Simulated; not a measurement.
## Run report: MoSe₂, single-point calculation (part 2 of 2)

MoSe₂ (6 atoms in the cell); DFT PBEsol+U, scalar-relativistic, plane waves, PAW, Ueff = 1 eV on Mo atom 1 d; Ueff = 1 eV on Mo atom 2 d, spin-polarised; cutoff 420 eV, 7×7×2 k-mesh, Gaussian smearing of 0.05 eV, collinear spins. The structure derives from an entry of the Crystallography Open Database. It belongs to a series of runs on one base structure; here: ferromagnetic start, free, natural orbitals of the symmetric run filled by rank.

Geometry of the input (Å; fractional positions):
```
3.2880  0.0000  0.0000
-1.6440  2.8475  0.0000
0.0000  0.0000  12.9000
Mo 0.3333  0.6667  0.2500
Mo 0.6667  0.3333  0.7500
Se 0.3333  0.6667  0.6250
Se 0.6667  0.3333  0.1250
Se 0.3333  0.6667  0.8750
Se 0.6667  0.3333  0.3750
```

```
SCF converged after 22 iterations
Magnetization: 0.0000 μB (46.0000 up, 46.0000 down)
Absolute magnetization: 0.0000 μB (∫|ρ↑−ρ↓|, with the PAW one-centre terms)
Spin contamination: 0.0000 ħ² per cell (⟨S²⟩ above its minimum at these occupations)
Per-site moments (μB) at R_I (Å): [(1.8955608420609385e-6, 1.0274317352800983), (1.8955608420597103e-6, 1.0274317352800983), (-7.690448235714244e-7, 1.0274317352800986), (-7.690448232999041e-7, 1.0274317352800983), (-7.69044823367278e-7, 1.0274317352800983), (-7.69044823279266e-7, 1.0274317352800986)]
Free energy (F): -31493.524106 eV
Harris-Foulkes:  -31493.524106 eV  (|F-HF|=4.73e-10)
Internal energy: -31493.524106 eV  (E = F + TS)
E sigma→0 (E₀):  -31493.524106 eV
Fermi energy:    12.923983 eV
--- Per-component energies (eV) ---
  E_band       = -1641.029045
  E_kinetic    = 1364.311531
  E_local      = -12159.372692  (includes V_loc(G=0)·N_el)
  E_nonlocal   = -2079.428754
  E_hartree    = 5754.190772
  E_xc         = -782.022207
  E_vxc        = -854.437382  (∫ρ·V_xc dr)
  E_hubbard    = 2.478071  (on-site DFT+U / exact-exchange correction)
  E_vhub       = -0.370179  (the Hubbard potential's part of the band-sum identity)
  E_paw        = -13759.764137  (= ΣΔE_a)
  E_vpaw       = 579.889473  (= ΣTr[D̂ρ^β])
  E_aug_tail   = -0.002313  (compensation charges beyond the density's cutoff)
  E_ewald      = -9838.366777
  E_core_change = 4.452400  (= ΣΔE_core)
  E_smearing   = -0.000000  (= −TS)
  E_closure    = -0.000000  (closes the sum)
  Σ components = -31493.524106   (vs F -31493.524106, Δ=0.00e0)
--- Specified on-site occupations, and those of the state reported ---
  electrons in the specified blocks: 4.2000 specified, 10.6526 found
  site 0 (l=d) ↓: largest change of an orbital's occupation 0.5666; electrons 0.1000 specified, 2.6632 found; spectral distance 1.1487
  site 1 (l=d) ↓: largest change of an orbital's occupation 0.5666; electrons 0.1000 specified, 2.6632 found; spectral distance 1.1487
  site 0 (l=d) ↑: largest change of an orbital's occupation 0.5215; electrons 2.0000 specified, 2.6632 found; spectral distance 1.0282
  site 1 (l=d) ↑: largest change of an orbital's occupation 0.5215; electrons 2.0000 specified, 2.6632 found; spectral distance 1.0282
--- Forces (eV/Å), atoms counted from 1 ---
  atom   1  Mo    -0.00000000     0.00000058     0.00000000
  atom   2  Mo     0.00000000    -0.00000058     0.00000000
  atom   3  Se     0.00000000    -0.00000012    -0.78655250
  atom   4  Se    -0.00000000     0.00000012    -0.78655250
  atom   5  Se     0.00000000    -0.00000012     0.78655250
  atom   6  Se    -0.00000000     0.00000012     0.78655250
  max |Σ_I F_I| component: 1.11e-16 eV/Å
--- Stress (GPa, compression-positive) ---
        1.247550       0.000000       0.000000
        0.000000       1.247551       0.000000
        0.000000       0.000000       6.868998
  P = ⅓ Tr σ = 3.1214 GPa (31.214 kbar)
--- Band table (eV; the first three rows and the last of 64) ---
  k-point 0 ↑: bands = ["-48.7232", "-48.7231", "-35.4807", "-35.4807", "-35.4807", "-35.4807", "-35.4802", "-35.4802", "-35.4802", "-35.4802", "-35.4404", "-35.4404", "-35.4402", "-35.4402", "-35.4389", "-35.4389", "-35.4387", "-35.4387", "-35.4242", "-35.4240", "-35.4209", "-35.4207", "-22.9275", "-22.9275", "-22.7480", "-22.7480", "-22.7480", "-22.7480", "-2.6431", "-2.4084", "-1.5274", "-1.1515", "5.7422", "6.7625", "9.1099", "9.4922", "9.4922", "9.5046", "9.5046", "10.5963", "10.5963", "10.6354", "10.6354", "11.3031", "11.5871", "12.4179", "14.8704", "14.8704", "14.9203", "14.9203", "15.1487", "15.1487", "15.3255", "15.3255", "17.5315", "17.9403", "20.2426", "20.4208"]
  k-point 1 ↑: bands = ["-48.7231", "-48.7231", "-35.4807", "-35.4807", "-35.4807", "-35.4807", "-35.4802", "-35.4802", "-35.4802", "-35.4802", "-35.4403", "-35.4403", "-35.4403", "-35.4403", "-35.4388", "-35.4388", "-35.4388", "-35.4388", "-35.4241", "-35.4241", "-35.4208", "-35.4208", "-22.9275", "-22.9275", "-22.7480", "-22.7480", "-22.7480", "-22.7480", "-2.5423", "-2.5423", "-1.3247", "-1.3247", "6.1681", "6.1681", "9.4983", "9.4983", "9.4983", "9.4983", "10.0572", "10.0572", "10.6158", "10.6158", "10.6158", "10.6158", "12.2278", "12.2278", "14.8871", "14.8871", "14.8871", "14.8871", "15.2449", "15.2449", "15.2449", "15.2449", "17.7680", "17.7680", "20.4125", "20.4125"]
  k-point 2 ↑: bands = ["-48.7184", "-48.7184", "-35.4805", "-35.4805", "-35.4803", "-35.4803", "-35.4799", "-35.4798", "-35.4794", "-35.4793", "-35.4405", "-35.4404", "-35.4403", "-35.4402", "-35.4394", "-35.4392", "-35.4390", "-35.4388", "-35.4238", "-35.4236", "-35.4204", "-35.4202", "-22.9152", "-22.9152", "-22.8023", "-22.8023", "-22.7601", "-22.7601", "-2.3582", "-2.1290", "-1.3719", "-1.0252", "6.0721", "7.0773", "8.6863", "8.8361", "8.8803", "9.6959", "9.7730", "9.8002", "10.1668", "10.2189", "10.6864", "11.3038", "11.7163", "11.9049", "14.2282", "14.3603", "14.6024", "14.6926", "14.7079", "14.9345", "15.2398", "15.3867", "18.8116", "19.2009", "20.6454", "21.3309"]
  k-point 31 ↓: bands = ["-48.7012", "-48.7012", "-35.4802", "-35.4802", "-35.4793", "-35.4793", "-35.4770", "-35.4770", "-35.4768", "-35.4768", "-35.4414", "-35.4414", "-35.4408", "-35.4408", "-35.4399", "-35.4399", "-35.4394", "-35.4394", "-35.4222", "-35.4222", "-35.4187", "-35.4187", "-22.9738", "-22.9738", "-22.8701", "-22.8701", "-22.8272", "-22.8272", "-1.0127", "-1.0127", "-0.5638", "-0.5638", "6.6732", "6.6732", "7.4260", "7.4260", "8.0490", "8.0490", "8.8744", "8.8744", "9.8012", "9.8012", "10.5183", "10.5183", "11.2302", "11.2302", "13.7530", "13.7530", "14.1480", "14.1480", "15.0307", "15.0307", "16.2107", "16.2107", "19.1518", "19.1518", "20.2343", "20.2343"]
Occupation matrices written to [file]
--- Löwdin populations: 6 sites ---
  site symbol       q [e]    m [muB]
     0     Mo     13.8031     0.0000
     1     Mo     13.8031     0.0000
     2     Se     16.0119    -0.0000
     3     Se     16.0119    -0.0000
     4     Se     16.0119    -0.0000
     5     Se     16.0119    -0.0000
  spilling = 0.003764 (of n_electrons = 92.000000)
--- Occupation matrices: 2 shells (run DFT+U table (all-electron-ortho-atomic); ε = 6.47e-4) ---
  Mo0 d_4D: site group D3h (-6m2)
  Mo0 d_4D up     Tr n = 2.6632  λ = 0.497 0.497 0.541 0.541 0.587  [2× xz 0.50 E''(1.00) | 2× x2-y2 0.50 E'(1.00) | z2 1.00 A1'(1.00)]
  Mo0 d_4D dn     Tr n = 2.6632  λ = 0.497 0.497 0.541 0.541 0.587  [2× xz 0.50 E''(1.00) | 2× x2-y2 0.50 E'(1.00) | z2 1.00 A1'(1.00)]
  specified occupation → Mo0 d_4D up: matrix, ‖Δ‖_F = 1.0282, Tr Δ = -0.6632, displaced = 1.1435, d_λ = 1.0282; orbital distance = 0.7071
  specified occupation → Mo0 d_4D dn: matrix, ‖Δ‖_F = 1.1487, Tr Δ = -2.5632, displaced = 1.2816, d_λ = 1.1487; orbital distance = 0.0000
  Mo1 d_4D: site group D3h (-6m2)
  Mo1 d_4D up     Tr n = 2.6632  λ = 0.497 0.497 0.541 0.541 0.587  [2× xz 0.50 E''(1.00) | 2× x2-y2 0.50 E'(1.00) | z2 1.00 A1'(1.00)]
  Mo1 d_4D dn     Tr n = 2.6632  λ = 0.497 0.497 0.541 0.541 0.587  [2× xz 0.50 E''(1.00) | 2× x2-y2 0.50 E'(1.00) | z2 1.00 A1'(1.00)]
  specified occupation → Mo1 d_4D up: matrix, ‖Δ‖_F = 1.0282, Tr Δ = -0.6632, displaced = 1.1435, d_λ = 1.0282; orbital distance = 0.7071
  specified occupation → Mo1 d_4D dn: matrix, ‖Δ‖_F = 1.1487, Tr Δ = -2.5632, displaced = 1.2816, d_λ = 1.1487; orbital distance = 0.0000
  Tr n, λ and their labels are of the run-group-symmetrised matrices; stabiliser: 48 of 48 elements of G0×{1,Θ} (closed), max defect 3.3e-6 at τ = 1.4e-4
```

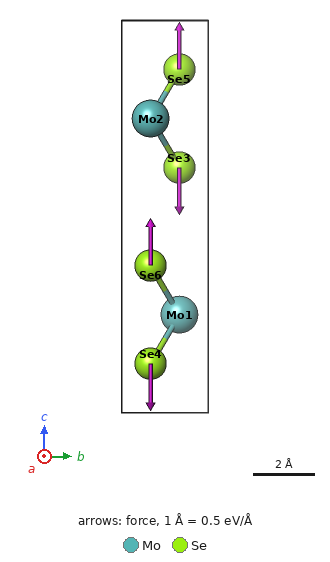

Figure 1. Forces on the atoms as pink arrows (ball-and-stick view of the cell of the calculation, along the a axis; atoms are numbered from 1 in the order of the input). The largest act on all 4 Se atoms (0.79 eV/Å). The geometry is not a stationary point of this energy.

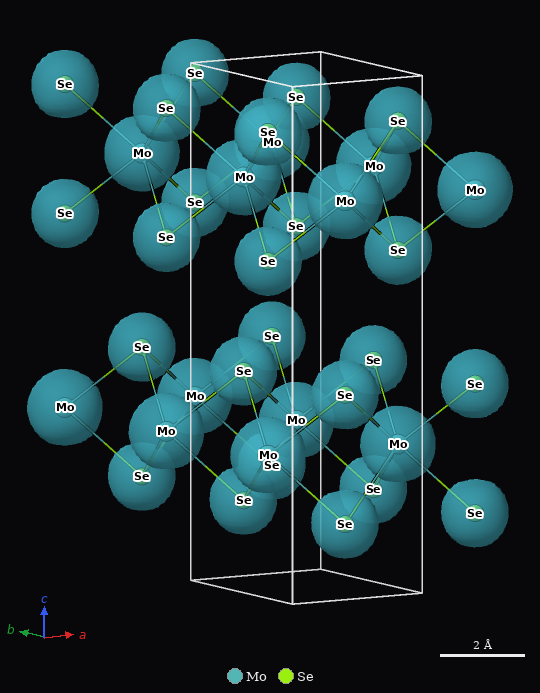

Figure 2. Isosurface of the valence pseudo-density at 1 e/Å³ (cyan), seen at an oblique angle. Sticks mark near contacts. The outline is the cell set on symmetry axes. At this value the density breaks into separate islands; it holds about 70 % of the electrons treated as valence (semicore included). It is pinched off along the Mo–Se (2.49 Å) contacts. On the grid the lowest density along these lines, outside the cores, is 0.56 e/Å³ (Mo–Se, 2.49 Å). In a PAW calculation such maps are meaningful between the atoms, not at the nuclei.

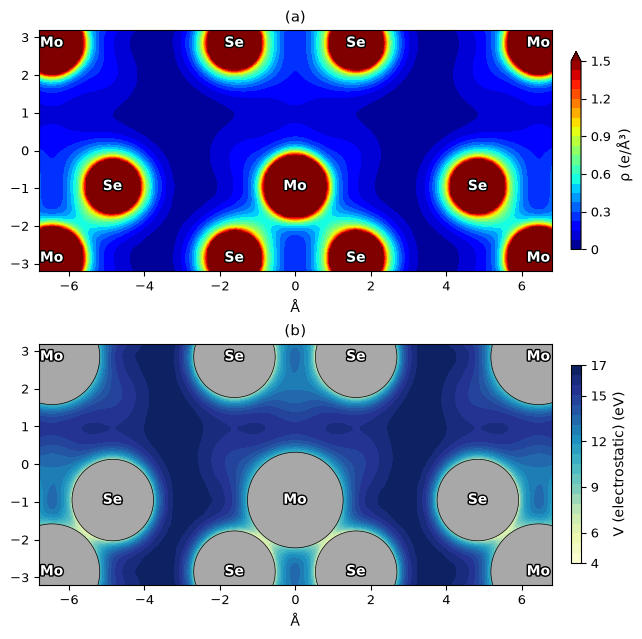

Figure 3. (a) valence electron density; (b) electrostatic potential energy of an electron on the (110) plane of the conventional cell. Grey discs, where drawn, cover atomic cores. Atoms in the plane: Mo and Se. Mo–Se (2.49 Å): the density is about 0.57 e/Å³ at the midpoint. Away from the nuclei the density in this plane falls to 0.02 e/Å³ at its lowest. Outside the cores the potential energy rises away from the atoms and is highest about 2.0 Å from the nearest atoms; outside the discs it spans about 12 eV, and its zero is arbitrary.

## Key numbers

```csv
quantity,value
outcome,converged
space group (tolerance 0.01 Å),P6₃/mmc (194)
electrons treated,92
free energy,−31493.5241 eV
Fermi energy,12.924 eV
gap on the k-point mesh,1.02 eV
net moment of the cell,0.00 μB
integrated absolute moment,0.00 μB
pressure,3.12 GPa
largest force (length of the vector),0.787 eV/Å
wall time,13 s (CPU time 48 s)
peak memory,0.84 GiB
```

## Remarks

Warnings of the run: starting moments were lost or changed; the typed occupations were not kept; the occupation matrices lower the symmetry.

Hardware used: 4 threads of Intel Xeon at 2.6 GHz (Ice Lake). The host was shared with other jobs. The program was a development build.
